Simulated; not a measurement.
# Single-point calculation of EuMg2Al3O8 (charge −1) (part 1 of 3)

System: EuMg2Al3O8 (defect cell, 14 atoms in the cell, total charge −1).
Method: DFT, PBE, plane waves, PAW, spin-polarised.

The structure derives from a Materials Project entry. Some settings of this run were made unusual or wrong on purpose. Figures and captions count atoms from 1; the log counts them from 0 in places.

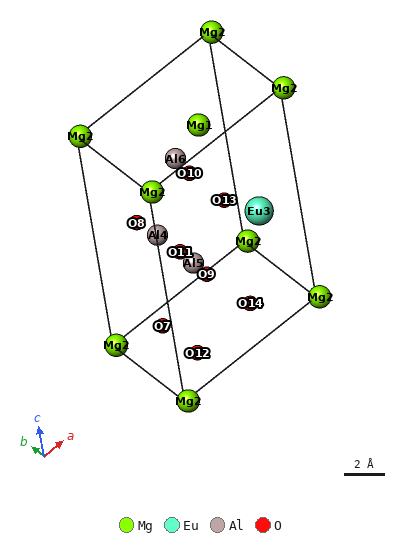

**Figure 1.** The structure (ball-and-stick view of the cell of the calculation, seen slightly off an axis; atoms are numbered from 1 in the order of the input).

### Input
```yaml
crystal:
  lattice:
    - [7.71827733, -7.71827733, 0.0]
    - [7.71827733, 0.0, 7.71827733]
    - [0.0, -7.71827733, 7.71827733]
  atoms:
    - { symbol: Mg, position: [0.7285407177, 0.7571530941, 0.7571530941] }
    - { symbol: Mg, position: [0.0214592823, -0.0071530941, 0.9928469059] }
    - { symbol: Eu, position: [0.875, 0.375, 0.375], spin: 6.0 }
    - { symbol: Al, position: [0.375, 0.875, 0.375] }
    - { symbol: Al, position: [0.375, 0.375, 0.375] }
    - { symbol: Al, position: [0.375, 0.375, 0.875] }
    - { symbol: O, position: [0.1875640944, 0.5927659846, 0.1098349605] }
    - { symbol: O, position: [0.1434928811, 0.6188357063, 0.6188357063] }
    - { symbol: O, position: [0.5624359056, 0.6401650395, 0.1572340154] }
    - { symbol: O, position: [0.5624359056, 0.6401650395, 0.6401650395] }
    - { symbol: O, position: [0.1875640944, 0.1098349605, 0.5927659846] }
    - { symbol: O, position: [0.1875640944, 0.1098349605, 0.1098349605] }
    - { symbol: O, position: [0.5624359056, 0.1572340154, 0.6401650395] }
    - { symbol: O, position: [0.6065071189, 0.1311642937, 0.1311642937] }
  host:
    lattice:
      - [0.0, 4.0843365218, 4.0843365218]
      - [4.0843365218, 0.0, 4.0843365218]
      - [4.0843365218, 4.0843365218, 0.0]
    atoms:
      - { symbol: Mg, position: [0.25, 0.25, 0.25] }
      - { symbol: Mg, position: [0.0, 0.0, 0.0] }
      - { symbol: Al, position: [0.125, 0.625, 0.625] }
      - { symbol: Al, position: [0.625, 0.625, 0.625] }
      - { symbol: Al, position: [0.625, 0.125, 0.625] }
      - { symbol: Al, position: [0.625, 0.625, 0.125] }
      - { symbol: O, position: [0.8614572024, 0.8614572024, 0.8614572024] }
      - { symbol: O, position: [0.8343716071, 0.3885427976, 0.3885427976] }
      - { symbol: O, position: [0.3885427976, 0.3885427976, 0.8343716071] }
      - { symbol: O, position: [0.3885427976, 0.8343716071, 0.3885427976] }
      - { symbol: O, position: [0.8614572024, 0.8614572024, 0.4156283929] }
      - { symbol: O, position: [0.8614572024, 0.4156283929, 0.8614572024] }
      - { symbol: O, position: [0.3885427976, 0.3885427976, 0.3885427976] }
      - { symbol: O, position: [0.4156283929, 0.8614572024, 0.8614572024] }
total_charge: -1
basis:
  ecutwfc: 420
  xc_grid: 2
kpoints:
  mp_grid: { grid: [2, 2, 2], shift: [0.0, 0.0, 0.0] }
hamiltonian:
  xc: pbe
scf:
  occupations: { method: gaussian, width: 0.02 }
  lower_state_search: "off"
  max_iter: 75
output:
  forces: true
  eigenvalues: true
magnetization:
  spin_polarized: true
```

Run on 8 threads of Arm Neoverse V1, 24 GiB of memory available, shared host.

Launched with:
```bash
dft run input.yaml --threads 8 --pin off --max-ram 14336MiB --backend cpu --events-out ev --progress --plain --runs-dir out
```

### Output
```
Engine: dft, aarch64-unknown-linux-gnu
Pseudopotentials: kind: paw
Pseudopotential: Mg, paw, valence charge 10, recommended cutoff 420 eV (normal), Mg.paw
Pseudopotential: Eu, paw, valence charge 17, recommended cutoff 420 eV (normal), Eu.paw
Pseudopotential: Al, paw, valence charge 3, recommended cutoff 420 eV (normal), Al.paw
Pseudopotential: O, paw, valence charge 6, recommended cutoff 420 eV (normal), O.paw
Functional definition: PBE
  parameter kappa = 0.804
  parameter beta = 0.06672455060314922
  exchange = pbe_x(kappa = kappa, mu = beta*pi^2/3)
  correlation = pbe_c(beta = beta)
Crystal: 14 atoms, lattice volume = 919.583 Å³
Basis set: ecut = 420 eV, 18053 PW (Γ), exchange–correlation on 150×150×150 points (8 copies of the dense FFT grid, shifted against one another)
Bands: 65, of which v1, the nominal top of the filled ones, is band 48 counted from 1 (47 counted from 0)
Symmetry: 12 space group operations
Space group: R-3m (ITA 166), of the structure as read, at distance tolerance 9.7e-5 Å
Magnetic group: BNS 166.97 (UNI 1327), of the structure as read, at distance tolerance 9.7e-5 Å
k-points: 4 of 8
Non-local potential: Mg, projectors of the file, l = 0: 3, l = 1: 2, l = 2: 1
Non-local potential: Eu, projectors of the file, l = 0: 3, l = 1: 2, l = 2: 2, l = 3: 3
Non-local potential: Al, projectors of the file, l = 0: 2, l = 1: 2, l = 2: 1
Non-local potential: O, projectors of the file, l = 0: 2, l = 1: 2, l = 2: 1
PAW form: soft (Blöchl's): semilocal exchange-correlation on the pseudo side does not see the compensation charge
PAW one-centre angular grid: Mg, 110 points (default); XC on 64 Gauss nodes
PAW one-centre angular grid: Eu, 590 points (default); XC on 64 Gauss nodes
PAW one-centre angular grid: Al, 110 points (default); XC on 64 Gauss nodes
PAW one-centre angular grid: O, 110 points (default); XC on 64 Gauss nodes
Starting moments: Σ|m| = 6 μB on 1 of 14 sites
Initial wavefunctions: pseudopotential atomic-orbital guess
Functional: x = pbe(κ = 0.804, μ = 0.2195149727645171), c = pbe(β = 0.06672455060314922)
```

The run behind this (14 atoms in its input) took 22 s of wall time on 8 threads of Arm Neoverse V1. The machine was shared, and the program was a development build.
